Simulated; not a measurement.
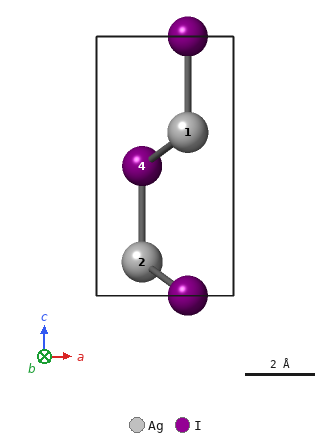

*The input geometry (ball-and-stick view of the cell of the calculation, along the b axis; atoms are numbered from 1 in the order of the input).*

Near neighbours in the crystal (not all of them lie inside the picture): Ag has 4 I at 2.78 to 2.82 Å; I has 4 Ag at 2.78 to 2.82 Å.

Run report: AgI, single-point calculation

AgI (P6₃mc, 4 atoms in the cell), computed with DFT PBE, scalar-relativistic, plane waves, PAW, no spin polarisation.

The structure derives from an entry of the Crystallography Open Database. It belongs to a series of runs on one base structure; here: the database's cell and atoms. Figures and captions count atoms from 1; the log counts them from 0 in places.

### What the program printed
```
Engine: dft, aarch64-unknown-linux-gnu
Pseudopotentials: kind: paw
Pseudopotential: Ag, paw, valence charge 19, recommended cutoff 420 eV (normal), Ag.paw
Pseudopotential: I, paw, valence charge 17, recommended cutoff 420 eV (normal), I.paw
Functional definition: PBE
  parameter kappa = 0.804
  parameter beta = 0.06672455060314922
  exchange = pbe_x(kappa = kappa, mu = beta*pi^2/3)
  correlation = pbe_c(beta = beta)
Crystal: 4 atoms, lattice volume = 137.206 Å³
Basis set: ecut = 420 eV, 2731 PW (Γ), exchange–correlation on 64×64×108 points (8 copies of the dense FFT grid, shifted against one another)
Bands: 44, of which v1, the nominal top of the filled ones, is band 36 counted from 1 (35 counted from 0)
Symmetry: 12 space group operations
Space group: P63mc (ITA 186), of the structure as read, at distance tolerance 5.2e-5 Å
k-points: 21 of 144 (time reversal used)
Non-local potential: Ag, projectors of the file, l = 0: 3, l = 1: 2, l = 2: 2, l = 3: 1
Non-local potential: I, projectors of the file, l = 0: 2, l = 1: 2, l = 2: 2, l = 3: 2
PAW form: soft (Blöchl's): semilocal exchange-correlation on the pseudo side does not see the compensation charge
PAW one-centre angular grid: Ag, 590 points (default); XC on 64 Gauss nodes
PAW one-centre angular grid: I, 590 points (default); XC on 64 Gauss nodes
Initial density: superposition of atomic densities (neutral atoms: chi_scale 0, normalization atom), corrected by the library's trained network
Initial wavefunctions: pseudopotential atomic-orbital guess
Functional: x = pbe(κ = 0.804, μ = 0.2195149727645171), c = pbe(β = 0.06672455060314922)
SCF iter   1: F=—  HF=-30207.962025 eV  |F-HF|=—  |Δ(HF+E_count)|=         —  Δρ=9.41e-4  dr2=2.08e-3  ethr=1.77e-3  ⟨swp⟩=8.1  Hψ=4077  notcnv=0  defer=2
preconditioner: auto → Resta (q_TF=auto, 2.450 Å⁻¹)  ε∞=4.9  [insulator: Δε(μ)=1.371 eV  Ē_g=9.640 eV  σ=0.020 eV  W_gap=1.00  n_scr=34 (ndim 8)  ℏωp=19.0 eV  f_vac=0.219  D(μ)=0.00/eV (n_scr^D=0)  ε∞_Penn≈4.9]
SCF iter   2: F=—  HF=-30207.962835 eV  |F-HF|=—  |Δ(HF+E_count)|=   8.10e-4  Δρ=6.24e-4  dr2=8.52e-4  ethr=2.88e-6  ⟨swp⟩=3.0  Hψ=1706  notcnv=0  defer=62
SCF iter   3: F=—  HF=-30207.962870 eV  |F-HF|=—  |Δ(HF+E_count)|=   3.47e-5  Δρ=3.30e-4  dr2=1.57e-4  ethr=1.18e-6  ⟨swp⟩=2.0  Hψ=1306  notcnv=0  defer=62
SCF iter   4: F=—  HF=-30207.962893 eV  |F-HF|=—  |Δ(HF+E_count)|=   2.29e-5  Δρ=1.09e-4  dr2=1.64e-5  ethr=2.18e-7  ⟨swp⟩=2.0  Hψ=1231  notcnv=0  defer=62
SCF iter   5: F=—  HF=-30207.962911 eV  |F-HF|=—  |Δ(HF+E_count)|=   1.85e-5  Δρ=4.25e-5  dr2=3.78e-6  ethr=2.28e-8  ⟨swp⟩=2.0  Hψ=1187  notcnv=0  defer=62
SCF iter   6: F=—  HF=-30207.962918 eV  |F-HF|=—  |Δ(HF+E_count)|=   7.14e-6  Δρ=1.19e-5  dr2=2.45e-7  ethr=5.25e-9  ⟨swp⟩=2.0  Hψ=1239  notcnv=0  defer=62
SCF iter   7: F=-30207.962919 eV  HF=-30207.962919 eV  |F-HF|=3.07e-8  |Δ(HF+E_count)|=   3.53e-7  Δρ=6.39e-6  dr2=6.57e-8  ethr=1.39e-10  ⟨swp⟩=10.8  Hψ=4194  notcnv=0
SCF 1 converged in 7 iterations: F = -30207.962919 eV  dr2 = 6.57e-8
  greatest PAW one-centre occupation: 1.000 electrons in one spin orbital (limit 2), on the Ag atom at site 1 (counted from 0), in its partial waves of l = 0
```

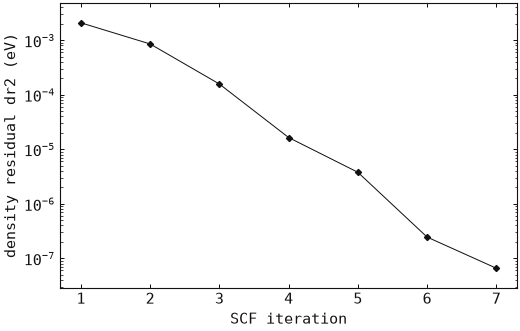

*Convergence of the self-consistent field: density residual dr2 against the SCF iteration.*

The residual falls at every step.

```
SCF converged after 7 iterations
Free energy (F): -30207.962919 eV
Harris-Foulkes:  -30207.962919 eV  (|F-HF|=3.07e-8)
Internal energy: -30207.962919 eV  (E = F + TS)
E sigma→0 (E₀):  -30207.962919 eV
Fermi energy:    7.461206 eV
--- Per-component energies (eV) ---
  E_band       = -1560.795855
  E_kinetic    = 1434.186988
  E_local      = -11048.303387  (includes V_loc(G=0)·N_el)
  E_nonlocal   = -16.150920
  E_hartree    = 5228.838476
  E_xc         = -623.282209
  E_vxc        = -723.468533  (∫ρ·V_xc dr)
  E_paw        = -17442.114556  (= ΣΔE_a)
  E_vpaw       = -1664.761313  (= ΣTr[D̂ρ^β])
  E_aug_tail   = 0.000604  (compensation charges beyond the density's cutoff)
  E_ewald      = -7741.137914
  E_smearing   = -0.000000  (= −TS)
  E_closure    = -0.000000  (closes the sum)
  Σ components = -30207.962919   (vs F -30207.962919, Δ=0.00e0)
--- Forces (eV/Å), atoms counted from 1 ---
  atom   1  Ag     0.00000000     0.00000000    -0.08158956
  atom   2  Ag     0.00000000    -0.00000000    -0.08158956
  atom   3  I      0.00000000     0.00000000     0.08163051
  atom   4  I      0.00000000    -0.00000000     0.08163051
  max |Σ_I F_I| component: 8.19e-5 eV/Å
--- Stress (GPa, compression-positive) ---
        1.622513      -0.000000      -0.000000
       -0.000000       1.622513       0.000000
       -0.000000       0.000000       2.238002
  P = ⅓ Tr σ = 1.8277 GPa (18.277 kbar)
--- Band table (eV; the first three rows and the last of 21) ---
  k-point 0: bands = ["-83.7673", "-83.7673", "-47.2894", "-47.2892", "-47.2819", "-47.2819", "-47.2819", "-47.2819", "-38.0356", "-38.0353", "-38.0311", "-38.0311", "-38.0311", "-38.0311", "-38.0251", "-38.0251", "-38.0251", "-38.0251", "-6.0198", "-5.7250", "2.5417", "2.6077", "2.6179", "2.6179", "2.7809", "2.7809", "3.6742", "3.6742", "3.7623", "3.7623", "3.8443", "6.0271", "6.0271", "6.7387", "6.7733", "6.7733", "8.1489", "9.4684", "12.5603", "12.5603", "12.6976", "13.4845", "13.4845", "14.1445"]
  k-point 1: bands = ["-83.7673", "-83.7673", "-47.2893", "-47.2893", "-47.2819", "-47.2819", "-47.2819", "-47.2819", "-38.0355", "-38.0353", "-38.0311", "-38.0311", "-38.0311", "-38.0311", "-38.0251", "-38.0251", "-38.0251", "-38.0251", "-5.9784", "-5.7700", "2.5065", "2.5191", "2.6363", "2.6363", "2.7506", "2.7506", "3.6912", "3.6912", "3.7545", "3.7545", "4.2317", "6.0734", "6.1307", "6.1307", "6.6575", "6.6575", "8.8169", "9.5123", "12.3569", "12.6314", "12.6314", "13.2592", "13.2592", "13.4687"]
  k-point 2: bands = ["-83.7673", "-83.7673", "-47.2893", "-47.2893", "-47.2819", "-47.2819", "-47.2819", "-47.2819", "-38.0354", "-38.0354", "-38.0311", "-38.0311", "-38.0311", "-38.0311", "-38.0251", "-38.0251", "-38.0251", "-38.0251", "-5.8760", "-5.8760", "2.4635", "2.4635", "2.6877", "2.6877", "2.6877", "2.6877", "3.7273", "3.7273", "3.7273", "3.7273", "5.0831", "5.0831", "6.3881", "6.3881", "6.3881", "6.3881", "9.4640", "9.4640", "12.4532", "12.4532", "12.8777", "12.8777", "12.8777", "12.8777"]
  k-point 20: bands = ["-83.7673", "-83.7673", "-47.2893", "-47.2893", "-47.2820", "-47.2820", "-47.2819", "-47.2819", "-38.0354", "-38.0354", "-38.0312", "-38.0312", "-38.0311", "-38.0311", "-38.0251", "-38.0251", "-38.0251", "-38.0251", "-5.6553", "-5.6553", "2.5530", "2.5530", "2.7504", "2.7504", "3.0220", "3.0220", "3.6778", "3.6778", "3.9074", "3.9074", "4.0256", "4.0256", "4.8766", "4.8766", "5.6468", "5.6468", "10.7069", "10.7069", "12.4422", "12.4422", "12.7357", "12.7357", "14.9920", "14.9920"]
--- Löwdin populations: 4 sites ---
  site symbol       q [e]
     0     Ag     18.5309
     1     Ag     18.5309
     2      I     17.3346
     3      I     17.3346
  spilling = 0.003736 (of n_electrons = 72.000000)
```

### File populations.tsv
```
# site	symbol	l	j	q
# orbitals = lowdin
# n_electrons = 72.000000
# spilling = 0.003736
0	Ag	0_4S	-	1.997080
0	Ag	0_5S	-	0.584651
0	Ag	1_4P	-	5.999365
0	Ag	2_4D	-	9.949777
1	Ag	0_4S	-	1.997080
1	Ag	0_5S	-	0.584651
1	Ag	1_4P	-	5.999365
1	Ag	2_4D	-	9.949777
2	I	0_5S	-	1.917917
2	I	1_5P	-	5.417184
2	I	2_4D	-	9.999532
3	I	0_5S	-	1.917917
3	I	1_5P	-	5.417184
3	I	2_4D	-	9.999532
```

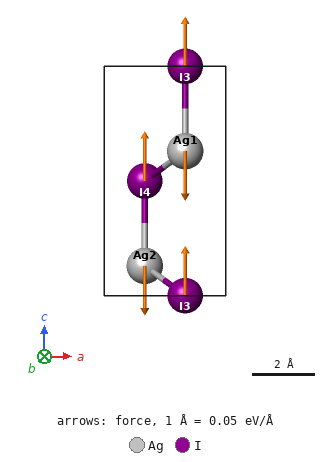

*Forces on the atoms as orange arrows (ball-and-stick view of the cell of the calculation, along the b axis; atoms are numbered from 1 in the order of the input).*

The largest act on I3, I4 (0.08 eV/Å); Ag1, Ag2 (0.08 eV/Å). The geometry is not a stationary point of this energy.

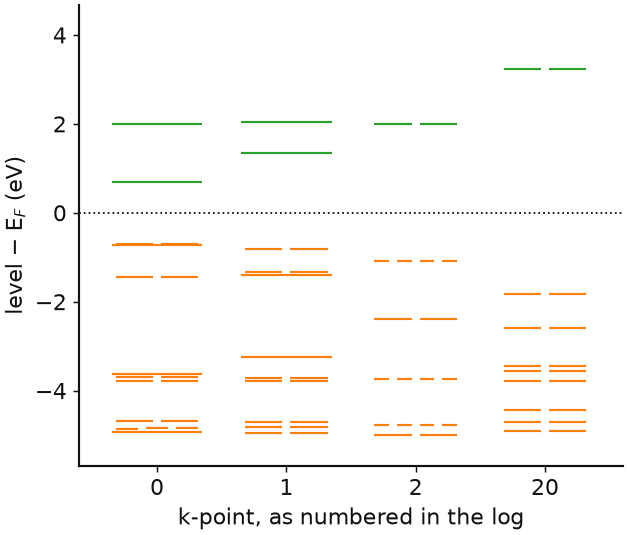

*Kohn–Sham levels near the Fermi level (dotted) at the few k-points that the log prints; levels within 0.02 eV of each other stand side by side.*

Among these points the highest filled and lowest empty levels are 1.38 eV apart, which is the gap on the mesh.

The run was set up as follows.

### Input file
```yaml
crystal:
  lattice:
    - [4.59, 0.0, 0.0]
    - [-2.295, 3.9750566034, 0.0]
    - [0.0, 0.0, 7.52]
  atoms:
    - { symbol: Ag, position: [0.6666666667, 0.3333333333, 0.63] }
    - { symbol: Ag, position: [0.3333333333, 0.6666666667, 0.13] }
    - { symbol: I, position: [0.6666666667, 0.3333333333, 0.0] }
    - { symbol: I, position: [0.3333333333, 0.6666666667, 0.5] }
basis:
  ecutwfc: 420
kpoints:
  mp_grid: { grid: [6, 6, 4] }
hamiltonian:
  xc: pbe
scf:
  occupations: { method: gaussian, width: 0.02 }
output:
  forces: true
  stress: true
  eigenvalues: true
  populations: true
```

Command:
```bash
dft run input.yaml --threads 1 --pin off --max-ram 2560MiB --backend cpu --events-out ev --progress --plain --runs-dir out
```

### Summary

| quantity | value |
| --- | --- |
| outcome | converged |
| space group (tolerance 0.01 Å) | P6₃mc (186) |
| electrons treated | 72 |
| free energy | −30207.9629 eV |
| Fermi energy | 7.461 eV |
| gap on the k-point mesh | 1.38 eV |
| pressure | 1.83 GPa |
| largest force (length of the vector) | 0.082 eV/Å |
| hardware | 1 thread of Arm Neoverse V2, 24 GiB of memory available, shared host |
| wall time | 12 s |
| peak memory | 0.39 GiB |
